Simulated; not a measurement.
```yaml
crystal:
  lattice:
    - [3.81100, 0.00000, 0.00000]
    - [-1.90550, 3.30042, 0.00000]
    - [0.00000, 0.00000, 6.19837]
  atoms:
    - { symbol: Sn, position: [0.00000, 0.00000, 0.00000] }
    - { symbol: Se, position: [0.33333, 0.66667, 0.25000] }
    - { symbol: Se, position: [0.66667, 0.33333, 0.75000] }
```

Space group P-3m1; changed on purpose from its base cell (strain +0.0100 x Voigt [0, 0, 1, 0, 0, 0], atoms carried along); not relaxed (largest force 0.6 eV/Å); computed pressure about 5 GPa in this cell.

Computed with DFT PBE, scalar-relativistic, plane waves, PAW.

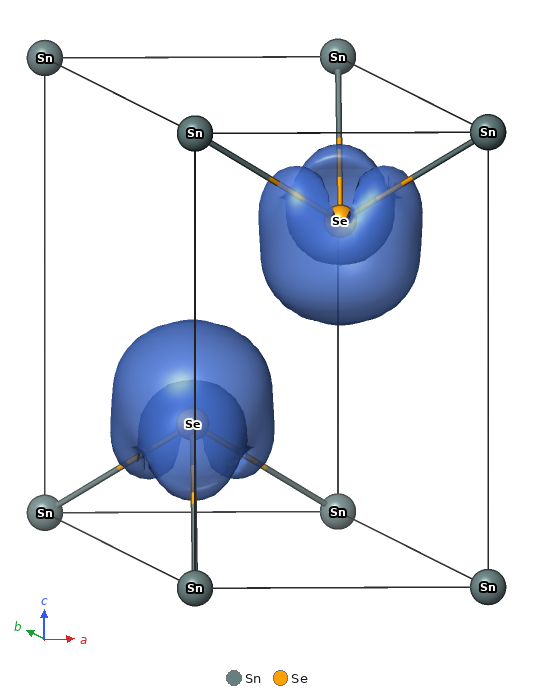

SnSe2. Isosurface of the ELF at 0.75 (blue), seen at an oblique angle. Core shells and regions of very low density are left out. Sticks mark near contacts.

In a PAW calculation such maps are meaningful between the atoms, not at the nuclei.

### Describe the localisation domains.

The surface consists of two regions wrapped around Se (the valence shell of each), counted in one cell of 3 atoms. Regions shared between cells count once. Along the contacts the grid gives the following. Sn–Se (2.69 Å): the ELF is about 0.60 at the midpoint.

The PBE single point behind this (3 atoms in its input) took 12 s (wall time) on one thread of Arm Neoverse V2, with a peak memory of 0.44 GiB. The command was `dft run input.yaml --threads 1 --pin off --max-ram 2560MiB --backend cpu --events-out ev --progress --plain --runs-dir out`. The host was shared with other jobs. The program was a development build.
